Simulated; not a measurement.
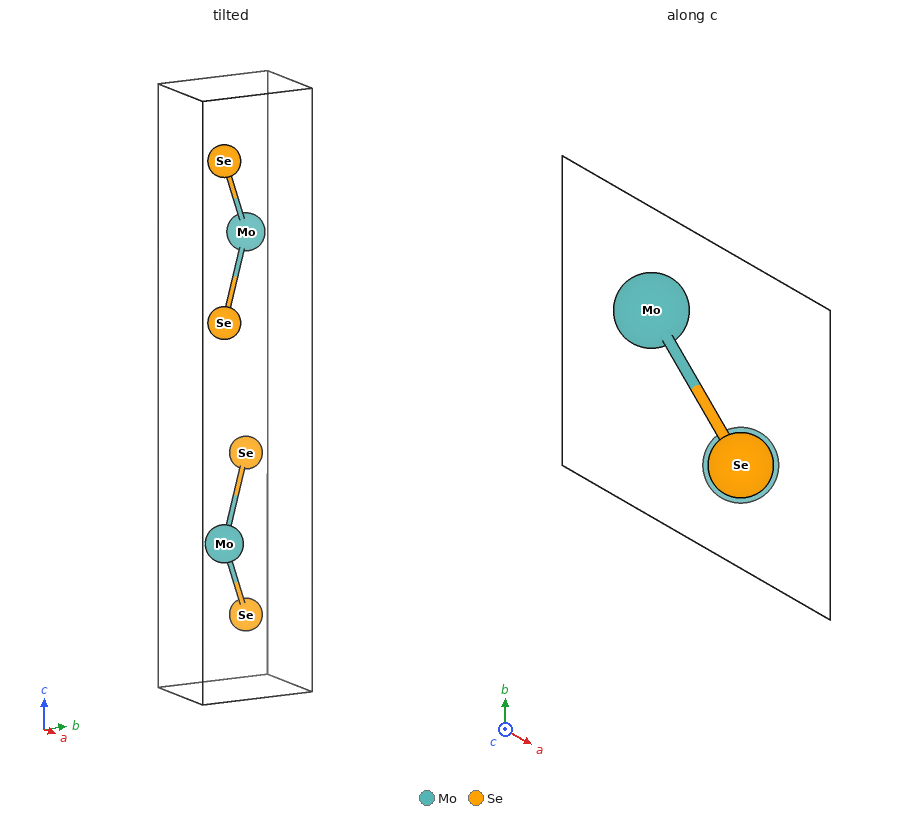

Drawn in the ball-and-stick manner and seen slightly off an axis and along the c axis. The box is the conventional unit cell; atoms on or close to its faces, edges and corners are drawn wherever they repeat.

The cell measures a = 3.258 Å, b = 3.258 Å, c = 12.496 Å, α = 90.00°, β = 90.00°, γ = 120.00°.

Read off the composition.

Answer. MoSe₂. The cell holds 2 Mo, 4 Se, counting shared atoms by their share.

Space group?

Answer. P6_3/mmc (No. 194), with Mo on 2d and Se on 4f.

Which prototype does it follow?

Answer. 2H molybdenite (MoS₂) type.

How do the bonded atoms link up through the crystal?

Answer. The contacts within bonding distance build MoSe2 layers parallel to (001).

Origin of the cell: a structure listed in the Materials Project. It was relaxed at fixed volume with the program, DFT PBE+D3(BJ), scalar-relativistic, plane waves, PAW.

Cost: the PBE+D3(BJ) fixed-volume relaxation behind this (6 atoms in its input) took 2 min of wall time on one thread of Intel Xeon at 2.7 GHz, with a peak memory of 0.53 GiB. The host was shared with other jobs. The program was a development build.
